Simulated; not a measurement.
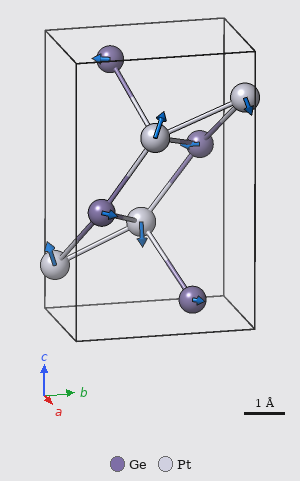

This is a relaxation of solid GePt (set up in P1). The starting structure is drawn; blue arrows show the displacements (the part carried along by the change of the cell is left out), magnified 2 times.

A ball-and-stick model of the cell of the calculation, reduced to other axes, seen slightly off an axis. Lengths and directions refer to the drawn axes.

Case: all atoms moved at random, sigma 0.1 Å for each component, cell strained at random, sigma 0.1; relaxed back.

All numbers below come from DFT PBE, scalar-relativistic, plane waves, PAW. Settings: plane-wave cutoff 420 eV; k-point mesh 6 × 10 × 6; occupations gaussian; smearing width 0.15 eV; no spin polarisation; cell and atoms relaxed; force threshold 0.01 eV/Å; at most 80 steps.

**Atoms of which element are displaced furthest, and by how much?**

Platinum: up to 0.39 Å, against 0.26 Å for germanium.

**What happened in the run?**

The atom that moves furthest relative to the cell is a Pt atom (0.39 Å along [−2 1 2]). Largest moves by element: Pt 0.39 Å, Ge 0.26 Å. Cell: a 3.852 → 3.882 Å (+0.8 %), b 4.515 → 5.435 Å (+20.4 %), c 7.185 → 6.652 Å (−7.4 %), α 86.5° → 90.0°, β 89.6° → 90.1°, γ 81.0° → 89.9°. Volume +13.9 %. Near-neighbour distances that change, for instance: Ge–Ge 2.619 → 3.327 Å, Ge–Pt 3.094 → 2.638 Å, Ge–Pt 3.055 → 2.638 Å, Pt–Pt 2.351 → 2.728 Å. Bond angles that change, for instance: Pt–Ge–Pt 124.5° → 101.2°, Pt–Ge–Pt 121.3° → 101.3°, Pt–Ge–Pt 119.3° → 101.1°. Within 0.06 Å the space group is P1 at the start and Pnma at the end; at a tighter tolerance it can be lower. Over 10 accepted moves (12 points after the start) the energy falls by 5.812 eV per cell of the calculation. Largest force component: 3 eV/Å at the start, 0.0055 eV/Å at the end. The pressure goes from 40.06 to 0.00 GPa. At 2 points the geometry stayed and the basis and grid were re-selected for the new cell (energy shift of 0.193 eV per cell of the calculation at most each time).

Timing: the PBE cell relaxation behind this (8 atoms in its input) took 13 min on 2 threads of virtual AMD Turin (Zen 5), with a peak memory of 1.6 GiB. The command was `dft run input.yaml --threads 2 --pin off --max-ram 5120MiB --backend cpu --events-out ev --progress --plain --runs-dir out`. The host was shared with other jobs. The program was a development build.
